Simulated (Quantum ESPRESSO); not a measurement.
## Run report: MoTe2, relaxation of cell and atoms

System: MoTe2 (P6₃/mmc, 6 atoms in the cell).
Method: Kohn-Sham DFT of a periodic cell, BP86 with D4, PseudoDojo 0.4.1 SR PBE standard, no spin polarisation (Quantum ESPRESSO 7.5).

The structure derives from an entry of the Crystallography Open Database.

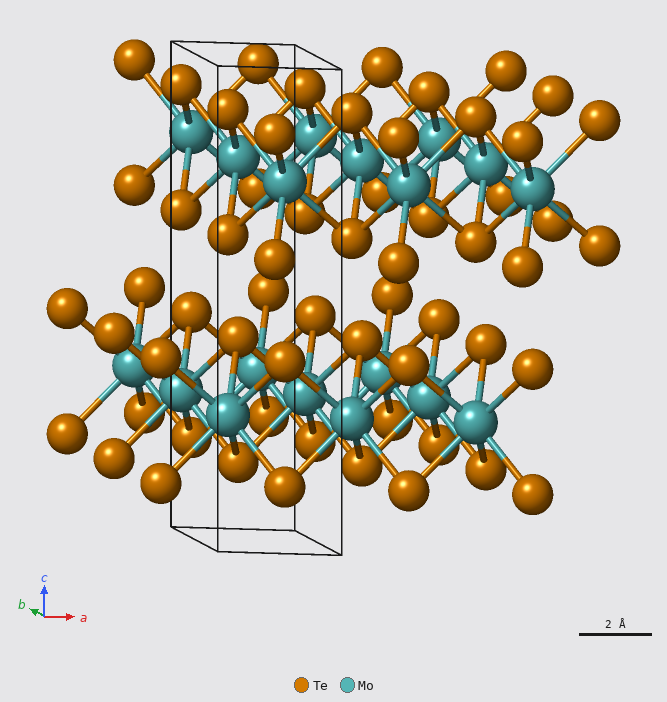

*The structure (ball-and-stick view of the cell of the calculation, repeated 3 × 3 × 1, seen slightly off an axis; bonded neighbours outside the cell are drawn too). An atom can appear more than once, as a periodic image.*

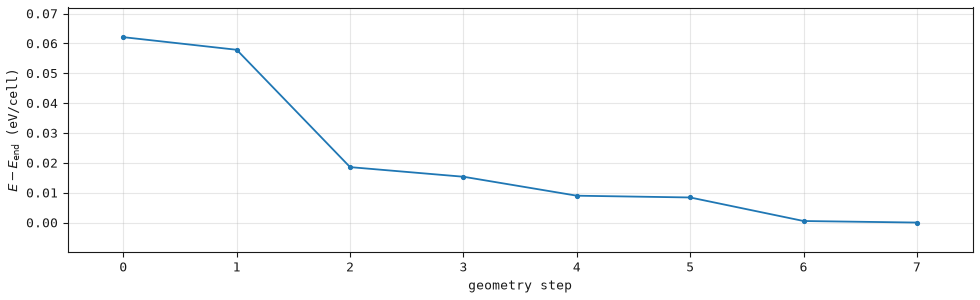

*Progress of the relaxation, step by step (steps are counted from 0).*

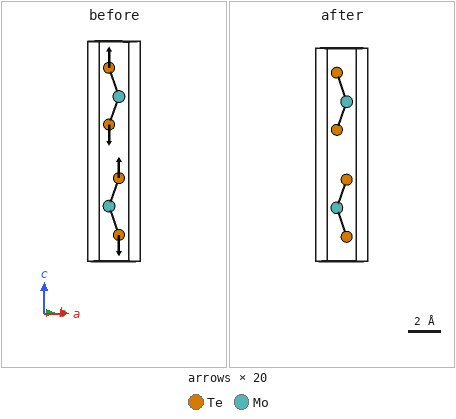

*Before (left) and after (right) the relaxation, at one scale (ball-and-stick view of the cell of the calculation, seen at an oblique angle). The black arrows give the displacements (without the part carried along by the change of the cell), magnified 20 times.*

Over 7 geometry steps the energy falls by 62.1 meV per cell of the calculation. Largest force component: 0.2 eV/Å at the start, 0.016 eV/Å at the end. The largest moves relative to the cell, 0.068 Å, are those of Te1, Te2, Te3 and Te4. Mo stays in place. The volume changes by −4.9 %, with a = b 3.518 → 3.486 Å (−0.9 %), c 13.974 → 13.540 Å (−3.1 %). Among the contacts that change: Te1–Mo6 2.716 → 2.710 Å. The space group stays P6_3/mmc (No. 194). (Atoms are counted from 1 in the order of the input.)

These pictures come from the run below.

## Input file
```python
import numpy as np
from ase.calculators.espresso import Espresso, EspressoProfile
import spglib
from ase import Atoms
from ase.io import read

atoms = read('Te2Mo.cif')
cell, pos, num = spglib.standardize_cell((atoms.cell[:], atoms.get_scaled_positions(), atoms.numbers), to_primitive=True, symprec=1e-4)
atoms = Atoms(numbers=num, cell=cell, scaled_positions=pos, pbc=True)

input_data = {
    'control': {'calculation': 'scf', 'prefix': 'pwscf', 'outdir': './tmp', 'tprnfor': True, 'tstress': True, 'disk_io': 'low'},
    'system': {'ecutwfc': 80.0, 'nbnd': 60, 'input_dft': 'bp', 'occupations': 'smearing', 'smearing': 'fd', 'degauss': 0.00367493},
    'electrons': {'conv_thr': 1.2e-09, 'electron_maxstep': 120, 'mixing_beta': 0.5},
}
pseudopotentials = {'Te': 'Te.upf', 'Mo': 'Mo.upf'}
profile = EspressoProfile(command='pw.x', pseudo_dir='pseudo')
dft = Espresso(profile=profile, input_data=input_data, pseudopotentials=pseudopotentials, kpts=(6, 6, 1), koffset=(0, 0, 0))
from ase.calculators.mixing import SumCalculator
from dftd4.ase import DFTD4
d4 = DFTD4(method='bp86')
atoms.calc = SumCalculator([dft, d4])

from ase.optimize import BFGS
from ase.filters import FrechetCellFilter
done = BFGS(FrechetCellFilter(atoms), trajectory='opt.traj').run(fmax=0.02, steps=30)
print('converged', done)
print('cell (A)', np.round(atoms.cell.cellpar(), 5))
print(f'energy {atoms.get_potential_energy():.8f} eV')
print('forces (eV/A)')
print(np.round(atoms.get_forces(), 6))
print('stress (eV/A^3, Voigt)')
print(np.round(atoms.get_stress(), 8))
print(f'Fermi level {dft.get_fermi_level():.4f} eV')
print(f'D4 part {d4.get_potential_energy(atoms):.8f} eV')
atoms.write('final.traj')
```

## File Te2Mo.cif
```
data_Te2Mo
_cell_length_a 3.51820000
_cell_length_b 3.51820000
_cell_length_c 13.97360000
_cell_angle_alpha 90.00000000
_cell_angle_beta 90.00000000
_cell_angle_gamma 120.00000000
_space_group_name_H-M_alt 'P6_3/mmc'
_space_group_name_Hall '-P 6c 2c'
_space_group_IT_number 194
loop_
_space_group_symop_operation_xyz
'x,y,z'
'-x,-y,-z'
'x-y,x,z+1/2'
'-x+y,-x,-z+1/2'
'-y,x-y,z'
'y,-x+y,-z'
'-x,-y,z+1/2'
'x,y,-z+1/2'
'-x+y,-x,z'
'x-y,x,-z'
'y,-x+y,z+1/2'
'-y,x-y,-z+1/2'
'-y,-x,-z+1/2'
'y,x,z+1/2'
'-x,-x+y,-z'
'x,x-y,z'
'-x+y,y,-z+1/2'
'x-y,-y,z+1/2'
'y,x,-z'
'-y,-x,z'
'x,x-y,-z+1/2'
'-x,-x+y,z+1/2'
'x-y,-y,-z'
'-x+y,y,z'
loop_
_atom_site_label
_atom_site_type_symbol
_atom_site_symmetry_multiplicity
_atom_site_Wyckoff_symbol
_atom_site_fract_x
_atom_site_fract_y
_atom_site_fract_z
_atom_site_occupancy
Te1 Te 4 f 0.6666666667 0.3333333333 0.3790000000 1
Mo1 Mo 2 c 0.6666666667 0.3333333333 0.7500000000 1
```

Command:
```bash
OMP_NUM_THREADS=1 python run.py
```

## Output
```
Step          Energy          fmax
BFGS:    0   -15260.750250        0.234631
BFGS:    1   -15260.754475        0.228940
BFGS:    2   -15260.793773        0.401675
BFGS:    3   -15260.796996        0.348390
BFGS:    4   -15260.803347        0.114948
BFGS:    5   -15260.803939        0.114910
BFGS:    6   -15260.811821        0.047859
BFGS:    7   -15260.812340        0.018424
converged True
cell (A) [  3.48614   3.48614  13.53956  90.       90.      120.00005]
energy -15260.81234016 eV
forces (eV/A)
[[-3.0000e-05 -5.0000e-06  1.6249e-02]
 [ 2.4000e-05 -1.0000e-06 -1.5712e-02]
 [ 2.3000e-05 -1.4000e-05  1.5716e-02]
 [-1.5000e-05  1.3000e-05 -1.5812e-02]
 [-3.7000e-05  2.7000e-05 -2.6000e-04]
 [ 3.4000e-05 -2.1000e-05 -1.8000e-04]]
stress (eV/A^3, Voigt)
[-4.4242e-04 -4.4265e-04 -7.7575e-04 -0.0000e+00  0.0000e+00 -3.3000e-07]
Fermi level 14.0066 eV
D4 part -6.08352273 eV
```

## Results in brief

```tsv
quantity	value
outcome	converged
space group (tolerance 0.01 Å)	P6₃/mmc (194)
electrons treated	92
free energy	−15260.8137 eV
dispersion energy	−6.0835 eV
Fermi energy	14.007 eV
gap on the k-point mesh	0.64 eV
pressure	0.09 GPa
final volume	142.50 Å³
largest force (length of the vector) at the end	0.016 eV/Å
final cell	a = 3.486 Å, b = 3.486 Å, c = 13.540 Å, α = 90.00°, β = 90.00°, γ = 120.00°
hardware	1 thread of INTEL XEON PLATINUM @ 2.30GHz (Emerald Rapids), 24 GiB of memory available, shared host
wall time	16 min
peak memory	0.37 GiB
```

Further notes kept with the run: potentials made for another functional; NOTICE: Symmetry group for Bravais lattice is not a group (N) - symmetries are disabled. Points of doubt noted for this run: coarse mesh; potentials made for another functional.
